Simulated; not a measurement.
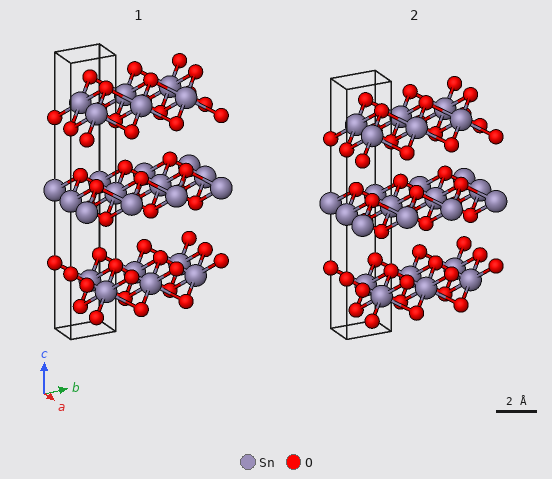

Two geometries of a crystal of SnO₂ (set up in R-3m) (coarse preliminary run), drawn at one scale. One is the start of a relaxation, the other its converged end. Style: ball-and-stick. Shown: the conventional cell (3 times the calculation's cell), repeated 2 × 3 × 1 with one cell outlined, slightly off an axis. Lengths and directions refer to the drawn axes.

All numbers below come from DFT r2SCAN, scalar-relativistic, plane waves, PAW. Settings: plane-wave cutoff 500 eV; k-point mesh 6 × 6 × 6; occupations gaussian; smearing width 0.1 eV; no spin polarisation; cell and atoms relaxed; force threshold 0.05 eV/Å; at most 80 steps.

> Which of the two is the end point?

Structure 2 is the relaxed one. The largest moves relative to the cell, 0.056 Å, are those of O atoms. Sn stays in place. The volume changes by −10.9 %, with a = b 3.234 → 3.209 Å (−0.8 %), c 14.402 → 13.026 Å (−9.5 %). Near-neighbour distances that change, for instance: O–Sn 2.125 → 2.093 Å. The space group stays R-3m (No. 166). Over 4 accepted moves (5 points after the start) the energy falls by 21.8 meV per atom. The largest force component goes from 0.63 to 0.0026 eV/Å. The pressure goes from −7.18 to 0.12 GPa. The SCF was repeated once at an unchanged geometry on a basis and grid sized afresh for the cell, which shifted the energy by 0.8 meV per atom at most.

Limits of the set-up: without a dispersion correction the spacing of layers or molecules that only dispersion holds together is unreliable.

A run of the r2SCAN cell relaxation behind this (3 atoms in its input) took 32 s on one thread of virtual AMD Turin (Zen 5), with a peak memory of 0.47 GiB. The command was `dft run input.yaml --threads 1 --pin off --max-ram 2560MiB --backend cpu --events-out ev --progress --plain --runs-dir out`. The host was shared, and the program was a development build.
